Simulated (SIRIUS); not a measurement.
# Ga (C2/c) in SIRIUS: reference runs

Reference runs on Ga: the cell as given.

Everything below comes from runs of SIRIUS 7.12.0. Logs are shortened: lines on timing, memory, paths and dates and some standing lists are left out, and cuts for length are marked. The log counts tension as positive stress, the text compression.

## Step 1: The structure

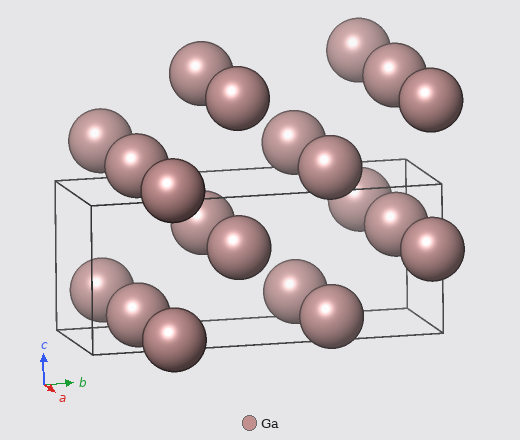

The structure, seen slightly off an axis (gallium pink).

This isn't the form of Ga at room conditions, which is orthorhombic.

## Step 2: Single point, PBEsol

Contents of sirius.json:

```json
{
  "control": {
    "processing_unit": "cpu",
    "verbosity": 2,
    "num_bands_to_print": 21,
    "print_forces": true,
    "print_stress": true
  },
  "parameters": {
    "electronic_structure_method": "pseudopotential",
    "xc_functionals": ["XC_GGA_X_PBE_SOL", "XC_GGA_C_PBE_SOL"],
    "gk_cutoff": 9.0,
    "pw_cutoff": 18.0,
    "ngridk": [10, 10, 8],
    "shiftk": [0, 0, 0],
    "smearing": "fermi_dirac",
    "smearing_width": 0.0018374661,
    "num_bands": 21,
    "num_mag_dims": 0,
    "num_dft_iter": 100,
    "energy_tol": 1e-08,
    "density_tol": 1e-06
  },
  "iterative_solver": {
    "type": "davidson",
    "min_tolerance": 1e-10
  },
  "mixer": {
    "type": "anderson",
    "beta": 0.7,
    "max_history": 8
  },
  "settings": {
    "tol_ne": 1e-10,
    "pseudo_grid_cutoff": 6.5
  },
  "unit_cell": {
    "lattice_vectors": [
      [0.32484671935, -0.945766677848, 0.0],
      [0.32484671935, 0.945766677848, 0.0],
      [-0.027586719726, 0.0, 0.782152317261]
    ],
    "lattice_vectors_scale": 8.0453059079,
    "atom_coordinate_units": "lattice",
    "atom_types": ["Ga"],
    "atom_files": {
      "Ga": "Ga.json"
    },
    "atoms": {
      "Ga": [
        [0.131, 0.869, 0.75],
        [0.869, 0.131, 0.25]
      ]
    }
  }
}
```

Potentials or basis: PseudoDojo 0.4.1 PBEsol standard (scalar relativistic).

Launch:

```bash
$ upf_to_json Ga.upf
$ OMP_NUM_THREADS=1 sirius.scf --input=sirius.json --output=out.json --task=0
```

What it wrote:

```text
[info] SIRIUS version : 7.12.0
[info] number of MPI ranks           : 1
[info] MPI grid                      : 1 1
[info] maximum number of OMP threads : 1
[fft] FFT context for density and potential
[fft] =====================================
[fft]   comm size                             : 1
[fft]   plane wave cutoff                     : 18
[fft]   grid size                             : 50 50 40   total : 100000
[fft]   grid limits                           : -24 25   -24 25   -19 20
[fft]   number of G-vectors within the cutoff : 12305
[fft]   local number of G-vectors             : 12305
[fft]   number of G-shells                    : 6269
[fft] FFT context for coarse grid
[fft] =====================================
[fft]   comm size                             : 1
[fft]   plane wave cutoff                     : 18
[fft]   grid size                             : 50 50 40   total : 100000
[fft]   grid limits                           : -24 25   -24 25   -19 20
[fft]   number of G-vectors within the cutoff : 12305
[fft]   local number of G-vectors             : 12305
[fft]   number of G-shells                    : 6269
[unit cell] lattice vectors
[unit cell]   a1 :       2.6134912303     -7.6089822408      0.0000000000
[unit cell]   a2 :       2.6134912303      7.6089822408      0.0000000000
[unit cell]   a3 :      -0.2219435992      0.0000000000      6.2926546589
[unit cell] reciprocal lattice vectors
[unit cell]   b1 :       1.2020674174     -0.4128794830      0.0423972367
[unit cell]   b2 :       1.2020674174      0.4128794830      0.0423972367
[unit cell]   b3 :      -0.0000000000      0.0000000000      0.9984951738
[unit cell] unit cell volume :       250.27156629 [a.u.^3]
[unit cell] 1/sqrt(omega)    :         0.06321123
[unit cell] MT volume        :         0.00000000 ( 0.00%)
[unit cell] IT volume        :       250.27156629 (100.00%)
[unit cell] number of atom types : 1
[unit cell] type id : 0 symbol : Ga mt_radius :  19.010000 num_atoms : 2
[unit cell] total number of atoms : 2
[unit cell] number of symmetry classes : 1
[unit cell] number of PAW atoms : 0
[unit cell] atom id  type id  class id             position                      vector_field
[unit cell] ------------------------------------------------------------------------------------------
[unit cell]      0        0        0      0.13100   0.86900   0.75000      0.00000   0.00000   0.00000
[unit cell]      1        0        0      0.86900   0.13100   0.25000      0.00000   0.00000   0.00000
[unit cell] atom id         position (Cartesian, a.u.)
[unit cell] ---------------------------------------------
[unit cell]      0       2.447034    5.615429    4.719491
[unit cell]      1       2.558005   -5.615429    1.573164
[unit cell] class id : 0 atom id : 0 1
[unit cell] minimum bond length:     5.080227
[unit cell] total number of pseudo wave-functions: 18
[sym] space group number   : 15
[sym] international symbol : C2/c
[sym] Hall symbol          : -C 2yc
[sym] space group transformation matrix :
[sym]   0.5000  0.5000  0.0000
[sym]  -0.5000  0.5000  0.0000
[sym]   0.0000  0.0000  1.0000
[sym] space group origin shift :
[sym]   0.0000  0.0000  0.0000
[sym] number of space group operations  : 4
[sym] number of magnetic group operations : 4
[sym] metric tensor error: 0.0000e+00
[sym] rotation matrix error: 4.4409e-16
[sym] symmetry operations
[... list of symmetry operations ...]
[atom type] label          : Ga
[atom type] --------------------------------------------------------------------------------
[atom type] symbol         : Ga
[atom type] name           :
[atom type] zn             : 13
[atom type] mass           : 0
[atom type] mt_radius      : 19.01
[atom type] num_mt_points  : 1902
[atom type] grid_origin    : 0
[atom type] grid_name      : external
[atom type] number of core electrons    : 0
[atom type] number of valence electrons : 13
[atom type] total number of radial functions : 6
[atom type] lmax of radial functions         : 2
[atom type] max. number of radial functions  : 2
[... 165 lines left out ...]
[find] Efermi                         :       0.40066869
[find] iteration : 3, RMS (target) : 4.9582e-03 (1.0000e-06) , energy difference (target) : -4.9330e-05 (1.0000e-08)
[find] | SCF iteration   4 out of 100|
[diagonalize] iterative solver tolerance (occupied, empty): 0.000371404 0.000371404
[diagonalize] average number of iterations: 1.95595
[find] Total energy                   :    -152.70130689 (Ha),    -305.40261378 (Ry)
[... 52 lines left out ...]
[find] | SCF iteration  11 out of 100|
[diagonalize] iterative solver tolerance (occupied, empty): 3.04084e-07 3.04084e-07
[diagonalize] average number of iterations: 1.59471
[find] Total energy                   :    -152.70130905 (Ha),    -305.40261811 (Ry)
[find] Free energy (E-TS)             :    -152.70152199 (Ha),    -305.40304398 (Ry)
[find] band gap (eV)                  :       0.00000000
[find] Efermi                         :       0.40061063
[find] iteration : 11, RMS (target) : 1.1779e-06 (1.0000e-06) , energy difference (target) : -1.0178e-09 (1.0000e-08)
[find] bands are converged : true
[find] iterative solver converged : false
[find] +------------------------------+
[find] | SCF iteration  12 out of 100|
[find] +------------------------------+
[diagonalize] iterative solver tolerance (occupied, empty): 1.17787e-07 1.17787e-07
[diagonalize] average number of iterations: 2.11013
[diagonalize] Lowest band energies
[diagonalize] ik:    0   -0.154597   -0.154070   -0.153052   -0.152383   -0.142191   -0.141798   -0.141119   -0.140604   -0.140187   -0.135187   -0.012010    0.323917    0.340925    0.460753    0.599978    0.756619    0.774851    0.782951    0.794494    0.879361    0.885436
[diagonalize] ik:    1   -0.154300   -0.153489   -0.152302   -0.150912   -0.142863   -0.142463   -0.141617   -0.141090   -0.140291   -0.135319   -0.003831    0.306186    0.373358    0.469455    0.607414    0.657508    0.700562    0.773141    0.808016    0.910232    0.948295
[diagonalize] ik:    2   -0.153542   -0.152278   -0.150219   -0.147562   -0.144382   -0.144211   -0.142504   -0.142182   -0.140643   -0.135734    0.020927    0.296427    0.425489    0.494864    0.527947    0.601180    0.632599    0.769492    0.815003    0.949033    0.980176
[diagonalize] ik:    3   -0.152681   -0.151095   -0.148492   -0.147702   -0.146562   -0.143199   -0.142894   -0.141516   -0.141004   -0.136407    0.062523    0.299368    0.407966    0.477115    0.531477    0.537696    0.671889    0.765401    0.823672    0.899685    0.942885
[diagonalize] ik:    4   -0.152071   -0.151253   -0.148754   -0.148333   -0.147798   -0.143618   -0.142206   -0.141441   -0.137570   -0.137112    0.120320    0.281713    0.340083    0.435374    0.575407    0.593142    0.727974    0.744067    0.795615    0.851554    0.880301
[diagonalize] ...
[diagonalize] ik:  222   -0.153606   -0.153606   -0.148489   -0.148489   -0.144109   -0.144109   -0.141917   -0.141917   -0.139354   -0.139354    0.145351    0.145351    0.301291    0.301291    0.705736    0.705736    0.808096    0.808096    0.932012    0.932012    1.074254
[diagonalize] ik:  223   -0.151584   -0.151411   -0.146896   -0.146734   -0.144518   -0.144220   -0.143369   -0.143320   -0.140639   -0.140423    0.205204    0.208060    0.268968    0.271104    0.580419    0.612284    0.839493    0.843790    0.948088    0.962448    0.973490
[diagonalize] ik:  224   -0.152322   -0.152274   -0.149121   -0.148998   -0.143516   -0.143352   -0.141572   -0.141533   -0.141059   -0.140950    0.181254    0.183835    0.251571    0.253996    0.696477    0.729816    0.826029    0.827848    0.969886    0.984969    0.997356
[diagonalize] ik:  225   -0.153200   -0.153200   -0.149412   -0.149412   -0.143182   -0.143182   -0.141521   -0.141521   -0.140285   -0.140285    0.166366    0.166366    0.259662    0.259662    0.784550    0.784550    0.802632    0.802632    0.921092    0.921092    1.031367
[diagonalize] ik:  226   -0.152988   -0.152988   -0.149809   -0.149809   -0.142592   -0.142592   -0.141383   -0.141383   -0.140876   -0.140876    0.180113    0.180113    0.239037    0.239037    0.799043    0.799043    0.833975    0.833975    0.911506    0.911506    0.989125
[find] Charges and magnetic moments
[find] --------------------------------------------------------------------------------
[find] total charge          : 26.000000
[find] Energy
[find] --------------------------------------------------------------------------------
[find] valence_eval_sum               :      -1.50496743
[find] <rho|V^{XC}>                   :     -26.81977073
[find] <rho|E^{XC}>                   :     -41.39929048
[find] <mag|B^{XC}>                   :       0.00000000
[find] <rho|V^{H}>                    :      79.91769577
[find] one-electron contribution      :     -54.60289247 (Ha),    -109.20578494 (Ry)
[find] hartree contribution           :      39.95884788
[find] xc contribution                :     -41.39929048
[find] ewald contribution             :     -96.65797516
[find] PAW contribution               :       0.00000000
[find] smearing (-TS)                 :      -0.00021293
[find] SCF correction                 :       0.00000117
[find] Total energy                   :    -152.70130905 (Ha),    -305.40261811 (Ry)
[find] Free energy (E-TS)             :    -152.70152199 (Ha),    -305.40304398 (Ry)
[find] band gap (eV)                  :       0.00000000
[find] Efermi                         :       0.40061067
[find] iteration : 12, RMS (target) : 4.0267e-07 (1.0000e-06) , energy difference (target) : -3.3251e-10 (1.0000e-08)
[find] bands are converged : true
[find] iterative solver converged : false
[find] converged after 13 SCF iterations!
[find] Charges and magnetic moments
[find] --------------------------------------------------------------------------------
[find] total charge          : 26.000000
[find] Energy
[find] --------------------------------------------------------------------------------
[find] valence_eval_sum               :      -1.50496743
[find] <rho|V^{XC}>                   :     -26.81977073
[find] <rho|E^{XC}>                   :     -41.39929048
[find] <mag|B^{XC}>                   :       0.00000000
[find] <rho|V^{H}>                    :      79.91769577
[find] one-electron contribution      :     -54.60289247 (Ha),    -109.20578494 (Ry)
[find] hartree contribution           :      39.95884788
[find] xc contribution                :     -41.39929048
[find] ewald contribution             :     -96.65797516
[find] PAW contribution               :       0.00000000
[find] smearing (-TS)                 :      -0.00021293
[find] SCF correction                 :       0.00000117
[find] Total energy                   :    -152.70130905 (Ha),    -305.40261811 (Ry)
[find] Free energy (E-TS)             :    -152.70152199 (Ha),    -305.40304398 (Ry)
[find] band gap (eV)                  :       0.00000000
[find] Efermi                         :       0.40061067
[ground_state] === stress tensor components [kbar] ===
[ground_state] === stress_kin ===
[ground_state] -98115.671053    0.000000   -3.890052
[ground_state]     0.000000-98103.963274    0.000000
[ground_state]    -3.890052    0.000000-98144.365266
[ground_state] === stress_har ===
[ground_state] -16055.812507    0.000000   48.299086
[ground_state]     0.000000-16229.991673    0.000000
[ground_state]    48.299086    0.000000-14688.358987
[ground_state] === stress_ewald ===
[ground_state] 37223.535714    0.000000   66.307082
[ground_state]     0.00000036897.162641    0.000000
[ground_state]    66.307082    0.00000039506.889452
[ground_state] === stress_vloc ===
[ground_state] -5029.373862    0.000000 -110.792709
[ground_state]     0.000000-4518.917873    0.000000
[ground_state]  -110.792709    0.000000-8689.011896
[ground_state] === stress_xc ===
[ground_state] -16828.944119    0.000000   -0.111775
[ground_state]     0.000000-16829.670076    0.000000
[ground_state]    -0.111775    0.000000-16827.015931
[ground_state] === stress_core ===
[ground_state] 27918.289070    0.000000   -0.122374
[ground_state]     0.00000027917.589376    0.000000
[ground_state]    -0.122374    0.00000027920.315124
[ground_state] === stress_nonloc ===
[ground_state] 70900.321112    0.000000   -3.920582
[ground_state]     0.00000070884.984913    0.000000
[ground_state]    -3.920582    0.00000070948.272338
[ground_state] === stress_us_nl ===
[ground_state] 70900.321112    0.000000   -3.920582
[ground_state]     0.00000070884.984913    0.000000
[ground_state]    -3.920582    0.00000070948.272338
[ground_state] === stress_total ===
[ground_state]    12.344356    0.000000   -4.231324
[ground_state]     0.000000   17.194034    0.000000
[ground_state]    -4.231324    0.000000   26.724835
[ground_state] ==== total Forces in Ha/bohr =====
[ground_state] atom:    0, force:       0.0000000     -0.0038097     -0.0000000
[ground_state] atom:    1, force:      -0.0000000      0.0038097      0.0000000
[ground_state] ==== ultrasoft contribution from Qij =====
[ground_state] atom:    0, force:       0.0000000      0.0000000      0.0000000
[ground_state] atom:    1, force:       0.0000000      0.0000000      0.0000000
[ground_state] ==== non-local contribution from Beta-projector =====
[ground_state] atom:    0, force:       0.0000000     -0.0449736     -0.0000000
[ground_state] atom:    1, force:       0.0000000      0.0449736      0.0000000
[ground_state] ==== contribution from local potential =====
[ground_state] atom:    0, force:       0.0000000     -0.3078516      0.0000000
[ground_state] atom:    1, force:       0.0000000      0.3078516      0.0000000
[ground_state] ==== contribution from core density =====
[ground_state] atom:    0, force:       0.0000000     -0.0006931      0.0000000
[ground_state] atom:    1, force:       0.0000000      0.0006931      0.0000000
[ground_state] ==== Ewald forces from ions =====
[ground_state] atom:    0, force:       0.0000000      0.3497086      0.0000000
[ground_state] atom:    1, force:      -0.0000000     -0.3497086      0.0000000
[~DFT_ground_state] local op. applied: 133480
[~DFT_ground_state] evp. work count: 26313.8
[~DFT_ground_state] number of iterative solver steps: 6331
```

It took 3 min on 1 thread of Intel Xeon 6975P-C (Granite Rapids), shared host; peak memory 1.2 GiB.

Results:

```yaml
Free_energy: -4155.2201 eV
Pressure: -1.9 GPa
Largest_force: 0.196 eV/Å
Band_gap_on_the_k_mesh: none (metal or under the smearing width)
```

Forces in eV/Å, atoms in the order of the input:
```
Ga   0.000 -0.196  0.000
Ga   0.000  0.196  0.000
```

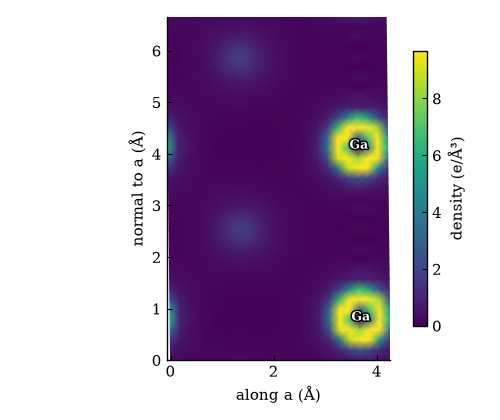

Electron density as the program wrote it (valence pseudo-density with augmentation) in the ac plane at y = 0.131 (fractional), which holds Ga.
